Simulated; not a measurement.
## CrNi: single-point calculation (part 1 of 3)

- system: CrNi (R-3m, 2 atoms in the cell)
- method: DFT, r2SCAN, PAW with the program's default frozen-core files, scalar-relativistic, spin-polarised

The structure derives from a Materials Project entry. Its volume is 0.80 times that of the source entry. It belongs to a series of runs on one base structure; here: volume scaled by 0.8, PAW files.

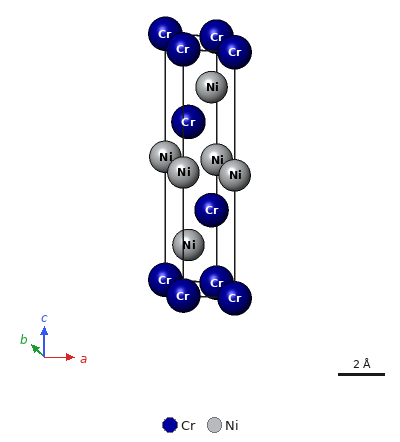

*The input geometry (spheres-only view of the cell 3 times as large as that of the calculation, set on its symmetry axes, seen slightly off an axis).*

The input
```yaml
crystal:
  lattice:
    - [1.1552847716, 0.6670039739, 3.8504790258]
    - [-1.1552847716, 0.6670039739, 3.8504790258]
    - [0.0, -1.3340079478, 3.8504790258]
  atoms:
    - { symbol: Cr, position: [0.0, 0.0, 0.0], spin: 3.0 }
    - { symbol: Ni, position: [0.5, 0.5, 0.5], spin: 1.5 }
magnetization:
  spin_polarized: true
kpoints:
  mp_grid: { grid: [15, 15, 15] }
scf:
  occupations: { method: fermi_dirac, width: 0.05 }
  lower_state_search: "off"
hamiltonian:
  xc: r2scan
  pseudopotentials: { kind: paw }
output:
  forces: true
  stress: true
  eigenvalues: true
  populations: true
  write_density: true
  write_potential: true
  elf: true
  volumetric_format: npy
```

Launch command:
```bash
dft run input.yaml --threads 1 --pin off --max-ram 3072MiB --backend cpu --events-out ev --progress --plain --runs-dir out
```

The program's output
```
basis.fft_grid_basis auto: the FFT boxes are laid along the combinations [[1, -1, 0], [0, 1, 0], [0, -1, 1]] of the cell's own vectors, 2.311, 4.075 and 2.311 Å long. The dense box has 18×30×18 points. Along the cell's own vectors, as sized, it would have 30×30×30, 2.78 times as many. Of the 12 symmetry operations that the crystal satisfies within crystal.symmetry.tolerance (time reversal apart; of a slab, those that keep its plane) the dense box along the cell's own vectors carries 12, and the one as laid loses 8 of those. basis.fft_grid_basis: typed keeps the cell's own vectors: state it where this run's energies or levels are differenced outside the engine with another run's, or held beside a run that keeps those vectors. Those combinations have planes normal to reciprocal vector 3, as the cell's own vectors have. Each planar average written beside output.write_density, output.write_potential has a row for each plane of the box: 18. The volumetric files lie along those combinations, not along the cell's own vectors: a cube or XSF file states them, and fields.json those of NumPy files.
Engine: dft, x86_64-unknown-linux-gnu
Pseudopotentials: kind: paw
Pseudopotential: Cr, paw, valence charge 14, recommended cutoff 500 eV (meta_gga), Cr.paw
Pseudopotential: Ni, paw, valence charge 18, recommended cutoff 500 eV (meta_gga), Ni.paw
Functional definition: r2SCAN
  parameter k0 = 0.174
  parameter k1 = 0.065
  parameter a1 = 4.9479
  exchange = r2scan_x(k0 = k0, k1 = k1, a1 = a1)
  correlation = r2scan_c
Crystal: 2 atoms, lattice volume = 17.803 Å³
Basis set: ecut = 500 eV, 465 PW (Γ), FFT grids on a1−a2, a2, −a2+a3, exchange–correlation on 72×120×72 points (64 copies of the dense FFT grid, shifted against one another)
Bands: 23, of which v1, the nominal top of the filled ones, is band 16 counted from 1 (15 counted from 0)
Symmetry: 12 space group operations
Space group: R-3m (ITA 166), of the structure as read, at distance tolerance 2.6e-5 Å
Magnetic group: BNS 166.97 (UNI 1327), of the structure as read, at distance tolerance 2.6e-5 Å
k-points: 344 of 3375
Non-local potential: Cr, projectors of the file, l = 0: 3, l = 1: 2, l = 2: 3, l = 3: 1
Non-local potential: Ni, projectors of the file, l = 0: 3, l = 1: 2, l = 2: 3, l = 3: 1
PAW form: soft (Blöchl's): semilocal exchange-correlation on the pseudo side does not see the compensation charge
PAW frozen core: Cr, regenerated for the run's functional (the file was generated under x = pbe(κ = 0.804, μ = 0.2195149727645171), c = pbe(β = 0.06672455060314922))
PAW frozen core: Ni, regenerated for the run's functional (the file was generated under x = pbe(κ = 0.804, μ = 0.2195149727645171), c = pbe(β = 0.06672455060314922))
PAW one-centre angular grid: Cr, 590 points (default); XC on 160 Gauss nodes
PAW one-centre angular grid: Ni, 590 points (default); XC on 160 Gauss nodes
Initial density: superposition of atomic densities (chi_scale 0.1, normalization cell)
Starting moments: Σ|m| = 4.5 μB on 2 of 2 sites
Initial wavefunctions: pseudopotential atomic-orbital guess
Functional: x = r2scan, c = r2scan; τ floored in thin density (d = 2e-4 eV/Å³)
```

Run time: the run behind this (2 atoms in its input) needed 93 s (wall time) on one thread of Intel Xeon Platinum 8559C (Emerald Rapids), with a peak memory of 0.63 GiB. The host was shared, so the time is rough. The program was a development build.
